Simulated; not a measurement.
System: HgTe, space group Fm-3m (No. 225).

Structure:
```
CELL_PARAMETERS angstrom
0.00000 3.04704 3.04704
3.04704 0.00000 3.04704
3.04704 3.04704 0.00000
ATOMIC_POSITIONS crystal
Hg 0.00000 0.00000 0.00000
Te 0.50000 0.50000 0.50000
```

Computed with an electronic-structure code: third-order Birch-Murnaghan fit to density functional energies at scaled volumes of the given relaxed cell, shape and atoms relaxed at each volume (as far as symmetry leaves them free); energies count from the fitted minimum; plane waves with PAW datasets, Γ-centred k mesh. Level: r2SCAN, no spin polarisation.

wave cutoff 500 eV; k mesh 12×12×12; occupations Gaussian; smearing width 0.1 eV.

What does the calculation give for the energy above the minimum and pressure against volume? The volume takes the values 26.593, 27.442, 28.290, 29.139, 29.988 Å³/atom.

A third-order Birch–Murnaghan fit gives V0 = 28.27 Å³/atom, B0 = 53.2 GPa and B′ = 5.4. The energy above the minimum is 18.7 meV/atom at volume 26.593 Å³/atom and 15.4 meV/atom at 29.988 Å³/atom; the lowest computed point is at volume 28.290 Å³/atom (0.0 meV/atom), and no other minimum shows. The pressure falls from 3.83 GPa at volume 26.593 Å³/atom to −2.66 GPa at 29.988 Å³/atom, and changes sign near 28.28 Å³/atom. The solid is metallic at every point.

```tsv
volume (Å³/atom)	energy above the minimum (meV/atom)	pressure (GPa)
26.593	18.7	3.83
27.442	4.2	1.72
28.290	0.0	-0.03
29.139	4.2	-1.47
29.988	15.4	-2.66
```

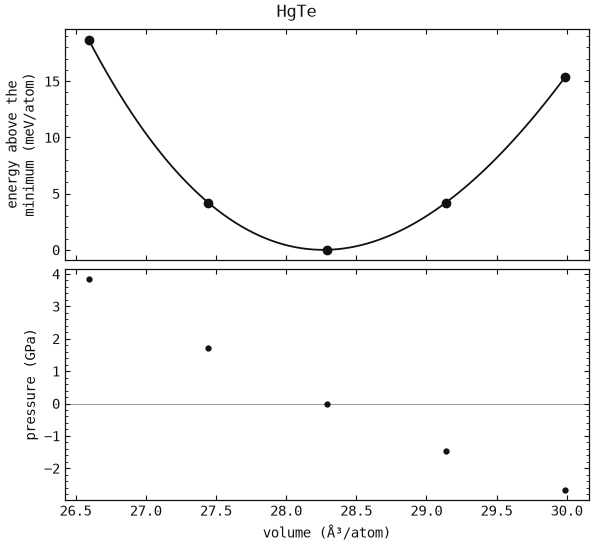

Wall times with 2 atoms in the input, where recorded: r2SCAN single point (4 runs), 22 to 29 s each; r2SCAN cell relaxation, 56 s. They ran on one thread of Intel Xeon at 2.5 GHz (Skylake/Cascade Lake). Launch command: `dft run input.yaml --threads 1 --pin off --max-ram 2560MiB --backend cpu --events-out ev --progress --plain --runs-dir out`. Each time covers all that its run computed. The hosts were shared with other jobs. The program was a development build.
